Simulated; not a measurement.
The structure in question:

```
CELL_PARAMETERS angstrom
2.51218 0.00000 0.00000
-1.25609 2.17561 0.00000
0.00000 0.00000 8.34316
ATOMIC_POSITIONS crystal
B 0.33333 0.66667 0.25000
B 0.66667 0.33333 0.75000
N 0.33333 0.66667 0.75000
N 0.66667 0.33333 0.25000
```

Q: What does this file describe?

A: Its composition is BN. The symmetry is that of P6_3/mmc (No. 194), on a primitive hexagonal lattice. It has 4 atoms to the cell (2 B, 2 N). The polyhedra are BN3 triangles; they share corners. B is coordinated by three N in a trigonal planar arrangement at 1.45 Å. Each N has three B in a trigonal planar arrangement at 1.45 Å. The contacts within bonding distance build BN layers parallel to (001).

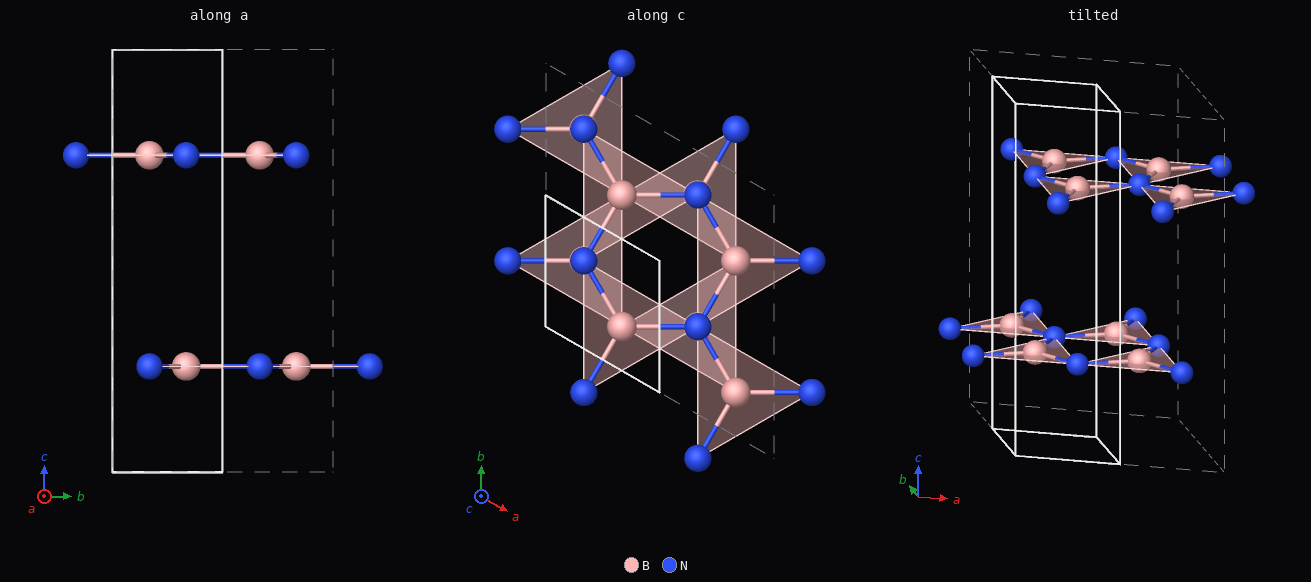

Crystal structure, polyhedral style, seen along the a axis, along the c axis and slightly off an axis. The solid frame is a single conventional unit cell within a 2×2×1 block. A few atoms beyond the faces are included.

Origin of the cell: a structure listed in the Materials Project. Earlier steps of the study may have refined or changed the cell and positions. It was run through an electronic-structure code as a DFT input.

A run of the PBE single point behind this (16 atoms in its input) took 0.81 s (wall time) on 4 threads of Intel Xeon Platinum 8375C (Ice Lake), with a peak memory of 0.49 GiB. The host was shared, so the time is rough. The program was a development build.
